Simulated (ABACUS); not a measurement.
## BaZrO3: band-structure run (part 1 of 2)

- system: BaZrO3 (5 atoms in the cell)
- method: Kohn-Sham DFT of a periodic cell, PBEsol, PseudoDojo NC SR 0.4.1 PBE standard, no spin polarisation (ABACUS 3.10.1)

The structure derives from an entry of the Crystallography Open Database. It belongs to a series of runs on one base structure; here: bands on the converged density.

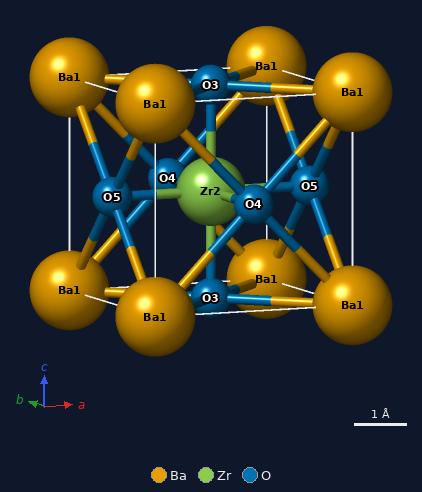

The structure (ball-and-stick view of the cell of the calculation, seen slightly off an axis; atoms are numbered from 1 in the order of the input). An atom can appear more than once, as a periodic image.

Results in brief

- outcome: converged
- space group (tolerance 0.01 Å): Pm-3m (221)
- electrons treated: 40
- gap on the band path: 3.13 eV
- hardware: 4 threads of Intel Xeon @ 2.50GHz (Skylake/Cascade Lake), 32 GiB of memory available, shared host

The input
```
INPUT_PARAMETERS
suffix              BaZrO3
calculation         nscf
basis_type          pw
pseudo_dir          ./
symmetry            -1
dft_functional      pbesol
ecutwfc             84.0
pseudo_rcut         7
nspin               1
nbands              30
ks_solver           dav
smearing_method     fd
smearing_sigma      0.00367493
scf_thr             1e-08
scf_nmax            100
mixing_type         broyden
mixing_beta         0.7
init_chg            file
pw_diag_thr         1e-07
out_band            1
kpar                4
```

File STRU
```
ATOMIC_SPECIES
Ba 137.3270 Ba.upf
Zr 91.2240 Zr.upf
O 15.9990 O.upf

LATTICE_CONSTANT
1.8897261246

LATTICE_VECTORS
4.1913400000 0.0000000000 0.0000000000
0.0000000000 4.1913400000 0.0000000000
0.0000000000 0.0000000000 4.1913400000

ATOMIC_POSITIONS
Direct

Ba
0.0
1
0.0000000000 0.0000000000 0.0000000000 1 1 1

Zr
0.0
1
0.5000000000 0.5000000000 0.5000000000 1 1 1

O
0.0
3
0.5000000000 0.5000000000 0.0000000000 1 1 1
0.5000000000 0.0000000000 0.5000000000 1 1 1
0.0000000000 0.5000000000 0.5000000000 1 1 1
```

File KPT
```
K_POINTS
8
Line
0.00000000 0.00000000 0.00000000 6 // G
0.00000000 0.50000000 0.00000000 6 // X
0.50000000 0.50000000 0.00000000 6 // M
0.00000000 0.00000000 0.00000000 6 // G
0.50000000 0.50000000 0.50000000 6 // R
0.00000000 0.50000000 0.00000000 1 // X
0.50000000 0.50000000 0.00000000 6 // M
0.50000000 0.50000000 0.50000000 1 // R
```

Command:
```bash
OMP_NUM_THREADS=1 mpirun -np 4 abacus > log
```

The program's output
```
ABACUS v3.10.1

               Atomic-orbital Based Ab-initio Computation at UStc

 ------------------------------------------------------------------------------------

 READING GENERAL INFORMATION
                           global_out_dir = OUT.BaZrO3/
                           global_in_card = INPUT
                               pseudo_dir = ./
                              orbital_dir =
                                    DSIZE = 4
                                    GSIZE = 1

 READING UNITCELL INFORMATION
                                    ntype = 3
                  lattice constant (Bohr) = 1.88973
              lattice constant (Angstrom) = 1

 READING ATOM TYPE 1
                               atom label = Ba
                      L=0, number of zeta = 1
                      L=1, number of zeta = 1
                      L=2, number of zeta = 1
             number of atom for this type = 1

 READING ATOM TYPE 2
                               atom label = Zr
                      L=0, number of zeta = 1
                      L=1, number of zeta = 1
                      L=2, number of zeta = 1
             number of atom for this type = 1

 READING ATOM TYPE 3
                               atom label = O
                      L=0, number of zeta = 1
                      L=1, number of zeta = 1
                      L=2, number of zeta = 1
             number of atom for this type = 3

                        TOTAL ATOM NUMBER = 5
DIRECT COORDINATES
    atom                   x                   y                   z     mag                  vx                  vy                  vz
taud_Ba1            0.0000000000        0.0000000000        0.0000000000  0.0000        0.0000000000        0.0000000000        0.0000000000
taud_Zr1            0.5000000000        0.5000000000        0.5000000000  0.0000        0.0000000000        0.0000000000        0.0000000000
taud_O1            0.5000000000        0.5000000000        0.0000000000  0.0000        0.0000000000        0.0000000000        0.0000000000
taud_O2            0.5000000000        0.0000000000        0.5000000000  0.0000        0.0000000000        0.0000000000        0.0000000000
taud_O3            0.0000000000        0.5000000000        0.5000000000  0.0000        0.0000000000        0.0000000000        0.0000000000

                          Volume (Bohr^3) = 496.884
                             Volume (A^3) = 73.6306

 Lattice vectors: (Cartesian coordinate: in unit of a_0)
             +4.19134                  +0                  +0
                   +0            +4.19134                  +0
                   +0                  +0            +4.19134
 Reciprocal vectors: (Cartesian coordinate: in unit of 2 pi/a_0)
            +0.238587                  -0                  +0
                   -0           +0.238587                  -0
                   +0                  -0           +0.238587
 The esolver type has been set to : ksdft_pw

                PAO radial cut off (Bohr) = 7

 Read in pseudopotential file is Ba.upf
                     pseudopotential type = NC
          exchange-correlation functional = PBE
                 nonlocal core correction = 1
                        valence electrons = 10
                                     lmax = 2
                           number of zeta = 3
                     number of projectors = 6
                           L of projector = 0
                           L of projector = 0
                           L of projector = 1
                           L of projector = 1
                           L of projector = 2
                           L of projector = 2
 XC functional updated to : pbesol
          exchange-correlation functional = PBESOL
                PAO radial cut off (Bohr) = 7

 Read in pseudopotential file is Zr.upf
                     pseudopotential type = NC
          exchange-correlation functional = PBE
                 nonlocal core correction = 1
                        valence electrons = 12
                                     lmax = 2
                           number of zeta = 4
                     number of projectors = 6
                           L of projector = 0
                           L of projector = 0
                           L of projector = 1
                           L of projector = 1
                           L of projector = 2
                           L of projector = 2
 XC functional updated to : pbesol
          exchange-correlation functional = PBESOL
                PAO radial cut off (Bohr) = 7

 Read in pseudopotential file is O.upf
                     pseudopotential type = NC
          exchange-correlation functional = PBE
                 nonlocal core correction = 1
                        valence electrons = 6
                                     lmax = 2
                           number of zeta = 2
                     number of projectors = 5
                           L of projector = 0
                           L of projector = 0
                           L of projector = 1
                           L of projector = 1
                           L of projector = 2
 XC functional updated to : pbesol
          exchange-correlation functional = PBESOL
     initial pseudo atomic orbital number = 27

 SETUP THE ELECTRONS NUMBER
            electron number of element Ba = 10
      total electron number of element Ba = 10
            electron number of element Zr = 12
      total electron number of element Zr = 12
             electron number of element O = 6
       total electron number of element O = 18
            AUTOSET number of electrons:  = 40
                           occupied bands = 20
                                   NBANDS = 30
                                   NLOCAL = 45

%%%%%%%%%%%%%%%%%%%%%%%%%%%%%%%%%%%%%%%%%%%%%%%%%%%%%%%%%%%%%%%%%%%%%%%%%%%%%%%%%%%%%%%%%%%%%%%%%%%%%%%%%%
 Warning: the number of valence electrons in pseudopotential > 2 for Ba: [Xe] 6s2
 Warning: the number of valence electrons in pseudopotential > 4 for Zr: [Kr] 4d2 5s2
 Pseudopotentials with additional electrons can yield (more) accurate outcomes, but may be less efficient.
 If you're confident that your chosen pseudopotential is appropriate, you can safely ignore this warning.
%%%%%%%%%%%%%%%%%%%%%%%%%%%%%%%%%%%%%%%%%%%%%%%%%%%%%%%%%%%%%%%%%%%%%%%%%%%%%%%%%%%%%%%%%%%%%%%%%%%%%%%%%%

 SETUP THE PLANE WAVE BASIS
 energy cutoff for charge/potential (unit:Ry) = 336
            fft grid for charge/potential = [ 48, 48, 48 ]
                        fft grid division = [ 1, 1, 1 ]
        big fft grid for charge/potential = [ 48, 48, 48 ]
                                     nbxx = 110592
                                     nrxx = 110592

 SETUP PLANE WAVES FOR CHARGE/POTENTIAL
                    number of plane waves = 51627
                         number of sticks = 1685

 PARALLEL PW FOR CHARGE/POTENTIAL
     PROC   COLUMNS(POT)             PW
        1           1685          51627
 --------------- sum -------------------
        1           1685          51627
                            number of |g| = 447
                                  max |g| = 30.3404
                                  min |g| = 0

----------- Double Check Mixing Parameters Begin ------------
mixing_type: broyden
mixing_beta: 0.7
mixing_gg0: 1
mixing_gg0_min: 0.1
mixing_ndim: 8
----------- Double Check Mixing Parameters End ------------

 SETUP K-POINTS
                                    nspin = 1
                                   nkstot = 38
K-POINTS DIRECT COORDINATES
 KPOINTS    DIRECT_X    DIRECT_Y    DIRECT_Z  WEIGHT
       1  0.00000000  0.00000000  0.00000000  1.0000
       2  0.00000000  0.08333333  0.00000000  1.0000
       3  0.00000000  0.16666667  0.00000000  1.0000
       4  0.00000000  0.25000000  0.00000000  1.0000
       5  0.00000000  0.33333333  0.00000000  1.0000
       6  0.00000000  0.41666667  0.00000000  1.0000
       7  0.00000000  0.50000000  0.00000000  1.0000
       8  0.08333333  0.50000000  0.00000000  1.0000
       9  0.16666667  0.50000000  0.00000000  1.0000
      10  0.25000000  0.50000000  0.00000000  1.0000
      11  0.33333333  0.50000000  0.00000000  1.0000
      12  0.41666667  0.50000000  0.00000000  1.0000
      13  0.50000000  0.50000000  0.00000000  1.0000
      14  0.41666667  0.41666667  0.00000000  1.0000
      15  0.33333333  0.33333333  0.00000000  1.0000
      16  0.25000000  0.25000000  0.00000000  1.0000
      17  0.16666667  0.16666667  0.00000000  1.0000
      18  0.08333333  0.08333333  0.00000000  1.0000
      19  0.00000000  0.00000000  0.00000000  1.0000
      20  0.08333333  0.08333333  0.08333333  1.0000
      21  0.16666667  0.16666667  0.16666667  1.0000
      22  0.25000000  0.25000000  0.25000000  1.0000
      23  0.33333333  0.33333333  0.33333333  1.0000
      24  0.41666667  0.41666667  0.41666667  1.0000
      25  0.50000000  0.50000000  0.50000000  1.0000
      26  0.41666667  0.50000000  0.41666667  1.0000
      27  0.33333333  0.50000000  0.33333333  1.0000
      28  0.25000000  0.50000000  0.25000000  1.0000
      29  0.16666667  0.50000000  0.16666667  1.0000
      30  0.08333333  0.50000000  0.08333333  1.0000
[... 8 further k points ...]

           k-point number in this process = 10
       minimum distributed K point number = 9

[... K-POINTS CARTESIAN COORDINATES: 10 rows ...]

[... K-POINTS DIRECT COORDINATES: 10 rows ...]

 SETUP PLANE WAVES FOR WAVE FUNCTIONS
     energy cutoff for wavefunc (unit:Ry) = 84
              fft grid for wave functions = [ 48, 48, 48 ]
                    number of plane waves = 7441
                         number of sticks = 465

 PARALLEL PW FOR WAVE FUNCTIONS
     PROC   COLUMNS(POT)             PW
        1            465           7441
 --------------- sum -------------------
        1            465           7441

 SETUP NONLOCAL PSEUDOPOTENTIALS IN PLANE WAVE BASIS
 Ba non-local projectors:
 projector 1 L=0
 projector 2 L=0
 projector 3 L=1
 projector 4 L=1
 projector 5 L=2
 projector 6 L=2
 Zr non-local projectors:
 projector 1 L=0
 projector 2 L=0
 projector 3 L=1
 projector 4 L=1
 projector 5 L=2
 projector 6 L=2
 O non-local projectors:
 projector 1 L=0
 projector 2 L=0
 projector 3 L=1
 projector 4 L=1
 projector 5 L=2
      TOTAL NUMBER OF NONLOCAL PROJECTORS = 75

 Init Non-Local PseudoPotential table :
 Init Non-Local-Pseudopotential done.

                                     npwx = 6499

 Make real space PAO into reciprocal space.
       max mesh points in Pseudopotential = 701
     dq(describe PAO in reciprocal space) = 0.01
                                    max q = 1104

 number of pseudo atomic orbitals for Ba is 3
WARNING: norm of atomic wavefunction # 2 of atomic type Ba is 0.999994, renormalized
WARNING: norm of atomic wavefunction # 3 of atomic type Ba is 0.948061, renormalized
```
